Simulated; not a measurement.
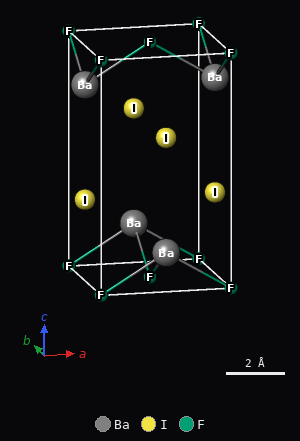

Normal modes of solid BaIF, space group P4/nmm (No. 129), at the zone centre. Style: ball-and-stick. Shown: the cell of the calculation, slightly off an axis. Only the shorter bonds are drawn.

These are results of DFT PBE, scalar-relativistic, plane waves, PAW, not measurements. Settings: plane-wave cutoff 420 eV; k-point mesh 6 × 6 × 4; occupations gaussian; smearing width 0.05 eV; no spin polarisation.

Frequencies are those without the non-analytic (LO–TO) term.

Q: Give the spectrum at this point.

A: The calculation's cell holds 6 atoms, so there are 15 optical modes, in 10 levels. The optical modes span 3E_g + 2A₂u + 2A₁g + 2E_u + B₁g. No level is unstable.

```csv
level,symmetry,frequency (cm⁻¹),activity
1,E_g,58,Raman-active
2,A₂u,60,infrared-active
3,A₁g,63,Raman-active
4,E_u,74,infrared-active
5,E_g,91,Raman-active
6,A₁g,109,Raman-active
7,E_u,166,infrared-active
8,B₁g,185,Raman-active
9,E_g,205,Raman-active
10,A₂u,237,infrared-active
```

The modes drawn as arrows (one member of each degenerate set), 6 of the levels:

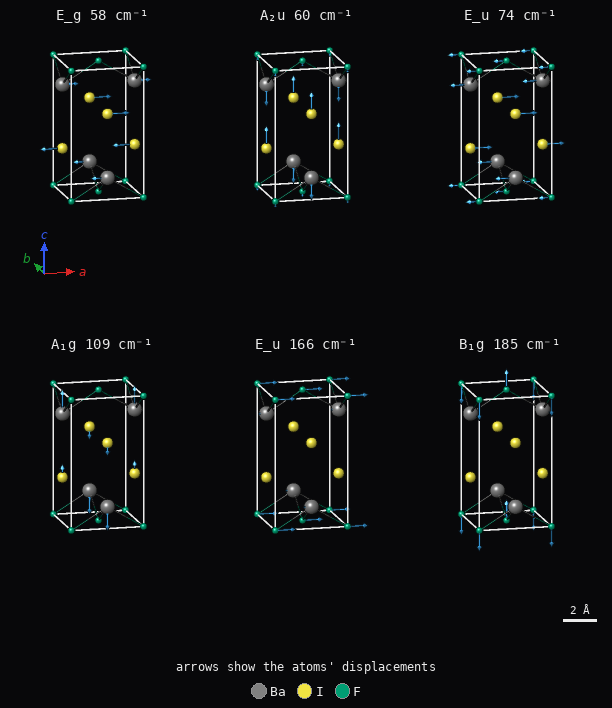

Cost: the PBE phonon run behind this needed 96 s (wall time) on 2 threads of Arm Neoverse V1, with a peak memory of 0.74 GiB. Command: `dft run input.yaml --threads 2 --pin off --max-ram 5120MiB --backend cpu --events-out ev --progress --plain --runs-dir out`. The host was shared, so the time is rough. The program was a development build.
